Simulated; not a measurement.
## Cr: 5 runs along one coordinate

System: Cr (Cmcm, 2 atoms in the cell).
Method: Kohn-Sham DFT of a periodic cell, PBE, built-in PAW, spin-polarised.

The 5 runs differ only in the geometry, by an even scaling of the cell at fixed fractional positions. The structure derives from a Materials Project entry.

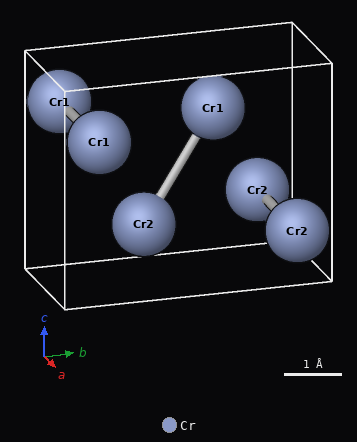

Figure 1. The structure of run 3 (ball-and-stick view of the cell 2 times as large as that of the calculation, set on its symmetry axes, seen slightly off an axis; atoms are numbered from 1 in the order of the input).

### Input of run 3
```yaml
crystal:
  lattice:
    - [1.147050505, -2.46702512, 0.0]
    - [1.147050505, 2.46702512, 0.0]
    - [0.0, 0.0, 4.06431074]
  atoms:
    - { symbol: Cr, position: [0.87053258, 0.12946742, 0.75], spin: 3.0 }
    - { symbol: Cr, position: [0.12946742, 0.87053258, 0.25], spin: 3.0 }
hamiltonian:
  xc: pbe
  pseudopotentials: { kind: paw }
magnetization:
  spin_polarized: true
kpoints:
  mp_grid: { grid: [13, 13, 7] }
scf:
  occupations: { method: fermi_dirac, width: 0.05 }
output:
  forces: true
  stress: true
  eigenvalues: true
```

Command:
```bash
dft run input.yaml --threads 2 --pin off --max-ram 5120MiB --backend cpu --events-out ev --progress --plain --runs-dir out
```

Run 2 differs from it as follows:
```diff
-    - [1.147050505, -2.46702512, 0.0]
-    - [1.147050505, 2.46702512, 0.0]
-    - [0.0, 0.0, 4.06431074]
+    - [1.1393519475, -2.4504674055, 0.0]
+    - [1.1393519475, 2.4504674055, 0.0]
+    - [0.0, 0.0, 4.0370326648]
```

### Results, with one run withheld

| run | volume per atom (Å³) | free energy per atom, from the lowest run given (meV) | pressure (GPa) |
| --- | --- | --- | --- |
| 1 | 11.041 | 45.59 | 19.50 |
| 2 | 11.271 | ? | ? |
| 3 | 11.501 | 7.30 | 7.58 |
| 4 | 11.731 | 0.16 | 2.46 |
| 5 | 11.961 | 0.00 | −2.16 |

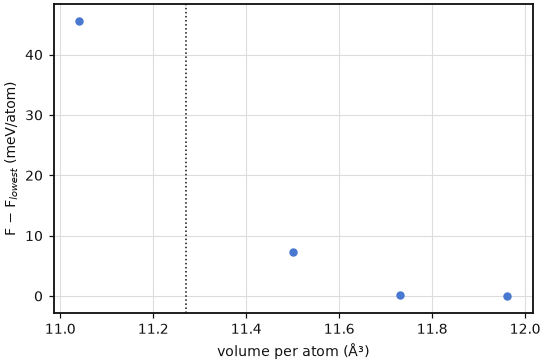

Figure 2. Free energy per atom of the runs given; the dotted line marks run 2.

Estimate the energy of run 2 from the others.

A quadratic polynomial in V^(−2/3) (the Birch–Murnaghan form), fitted to the 4 runs given, misses them by at most 0.01 meV per atom. With x = V^(−2/3) − 0.19571 Å⁻², it reads F = 5.1615 + 3566.3 x + 5.3717e+05 x² (meV per atom). At run 2 it gives 22.19 meV per atom, and the run itself gives 22.17. The slope of the fit gives a pressure −dF/dV of 13.24 GPa there, and the run prints 13.24 GPa. The fit has its minimum at 11.850 Å³ per atom, where V d²F/dV² gives 239 GPa. Cell shape and fractional positions are held, so this is the stiffness under even scaling; the relaxed bulk modulus wasn't computed.

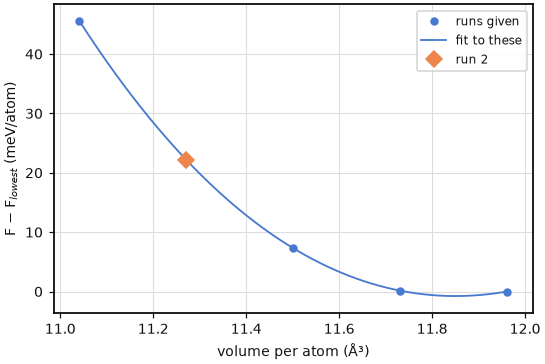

Figure 3. The fit and the withheld run.

### Output, shortened to warnings, some set-up lines, iterations and results (run 2)
```
WARN: the starting moments were not kept: the SCF closed with an absolute magnetisation of 1.4e-6 μB, where they sum to 6 μB in size (2 sites). That is at most 0.1 of that sum. Measured as dr2_m measures the in/out step, that magnetisation stands 5.7e-13 eV from none, at or under the dr2_threshold of 1.0e-7 eV: it is no larger than a step whose dr2_m would equal this threshold. The system may …
Basis set: ecut = 420 eV, 451 PW (Γ), exchange–correlation on 40×40×54 points (8 copies of the dense FFT grid, shifted against one another)
Symmetry: 8 space group operations
k-points: 196 of 1183
Initial density: superposition of atomic densities (chi_scale 0.1, normalization cell)
[...]
SCF iter   1: F=—  HF=-6760.851245 eV  |F-HF|=—  |Δ(HF+E_count)|=         —  Δρ=3.19e-1 (↑3.19e-1 ↓1.41e-1)  dr2=9.36e0  dr2_m=9.93e0  M=0.761 μB ∫|m|=0.761 μB  β_m=0.30  …
SCF iter   2: F=—  HF=-6756.592973 eV  |F-HF|=—  |Δ(HF+E_count)|=    4.26e0  Δρ=2.05e-1 (↑2.05e-1 ↓1.12e-1)  dr2=3.01e0  dr2_m=4.83e0  M=0.733 μB ∫|m|=0.733 μB  β_m=0.57  …
SCF iter   3: F=—  HF=-6754.808770 eV  |F-HF|=—  |Δ(HF+E_count)|=    1.78e0  Δρ=4.95e-2 (↑4.95e-2 ↓2.41e-2)  dr2=2.36e-1  dr2_m=2.50e-1  M=0.338 μB ∫|m|=0.339 μB  β_m=0.61  …
SCF iter   4: F=—  HF=-6754.767222 eV  |F-HF|=—  |Δ(HF+E_count)|=   4.15e-2  Δρ=1.17e-2 (↑3.02e-3 ↓1.17e-2)  dr2=2.05e-2  dr2_m=7.91e-3  M=0.103 μB ∫|m|=0.110 μB  β_m=0.74  …
SCF iter   5: F=—  HF=-6754.777978 eV  |F-HF|=—  |Δ(HF+E_count)|=   1.08e-2  Δρ=3.04e-3 (↑1.22e-3 ↓3.04e-3)  dr2=1.65e-3  dr2_m=6.28e-4  M=0.040 μB ∫|m|=0.047 μB  β_m=0.87  …
SCF iter   6: F=—  HF=-6754.779258 eV  |F-HF|=—  |Δ(HF+E_count)|=   1.28e-3  Δρ=1.23e-3 (↑8.57e-4 ↓1.23e-3)  dr2=2.98e-5  dr2_m=2.22e-4  M=0.014 μB ∫|m|=0.016 μB  β_m=0.94  …
SCF iter   7: F=—  HF=-6754.779268 eV  |F-HF|=—  |Δ(HF+E_count)|=   1.07e-5  Δρ=4.37e-4 (↑4.37e-4 ↓3.71e-4)  dr2=1.34e-6  dr2_m=3.35e-5  M=0.006 μB ∫|m|=0.007 μB  β_m=0.97  …
SCF iter   8: F=—  HF=-6754.779275 eV  |F-HF|=—  |Δ(HF+E_count)|=   6.07e-6  Δρ=3.17e-5 (↑3.17e-5 ↓2.90e-5)  dr2=6.70e-7  dr2_m=2.60e-8  M=0.000 μB ∫|m|=0.000 μB  β_m=0.84  …
SCF iter   9: F=—  HF=-6754.779274 eV  |F-HF|=—  |Δ(HF+E_count)|=   2.22e-7  Δρ=1.69e-5 (↑1.37e-5 ↓1.69e-5)  dr2=1.57e-8  dr2_m=4.28e-8  M=-0.000 μB ∫|m|=0.000 μB  β_m=0.85  …
SCF iter  10: F=—  HF=-6754.779274 eV  |F-HF|=—  |Δ(HF+E_count)|=   2.29e-8  Δρ=5.04e-6 (↑3.75e-6 ↓5.04e-6)  dr2=1.77e-9  dr2_m=3.49e-9  M=-0.000 μB ∫|m|=0.000 μB  β_m=0.90  …
SCF iter  11: F=—  HF=-6754.779274 eV  |F-HF|=—  |Δ(HF+E_count)|=   2.71e-9  Δρ=5.75e-7 (↑3.13e-7 ↓5.75e-7)  dr2=3.29e-11  dr2_m=3.24e-11  M=-0.000 μB ∫|m|=0.000 μB  β_m=0.95 …
SCF iter  12: F=-6754.779274 eV  HF=-6754.779274 eV  |F-HF|=1.36e-11  |Δ(HF+E_count)|=  1.64e-11  Δρ=2.09e-7 (↑2.09e-7 ↓1.76e-7)  dr2=1.93e-11  dr2_m=1.17e-12  M=0.000 μB …
SCF 1 converged in 12 iterations: F = -6754.779274 eV  dr2 = 1.93e-11
WARN: the starting moments were not kept: the SCF closed with an absolute magnetisation of 1.4e-6 μB, where they sum to 6 μB in size (2 sites). That is at most 0.1 of that sum. Measured as dr2_m measures the in/out step, that magnetisation stands 5.7e-13 eV from none, at or under the dr2_threshold …
SCF converged after 12 iterations
Magnetization: 0.0000 μB (14.0000 up, 14.0000 down)
Absolute magnetization: 0.0000 μB (∫|ρ↑−ρ↓|, with the PAW one-centre terms)
Spin contamination: 0.0000 ħ² per cell (⟨S²⟩ above its minimum at these occupations)
Per-site moments (μB) at R_I (Å): [(1.6922574912744994e-8, 0.9399653566874999), (1.6922575142267904e-8, 0.9399653566874999)]
Free energy (F): -6754.779274 eV
Harris-Foulkes:  -6754.779274 eV  (|F-HF|=1.36e-11)
Internal energy: -6754.756379 eV  (E = F + TS)
E sigma→0 (E₀):  -6754.767826 eV
Entropy (-TS):   -0.022896 eV (-11.448 meV/atom)
Fermi energy:    19.973038 eV
--- Per-component energies (eV) ---
  E_band       = -271.093981
  E_kinetic    = 690.482923
  E_local      = -2332.813460  (includes V_loc(G=0)·N_el)
  E_nonlocal   = 159.450288
  E_hartree    = 1026.091201
  E_xc         = -281.020919
  E_vxc        = -358.645548  (∫ρ·V_xc dr)
  E_paw        = -2391.569077  (= ΣΔE_a)
  E_vpaw       = -481.751065  (= ΣTr[D̂ρ^β])
[...]
```

Warnings of the run: starting moments were lost or changed.

Run times: 5 timed runs behind this (PBE single point; inputs of 2 atoms) took 4.4 to 7.2 s of wall time each (median 5.1 s), on 2 threads of Intel Xeon 6975P-C (Granite Rapids). The hosts were shared, and the program was a development build.
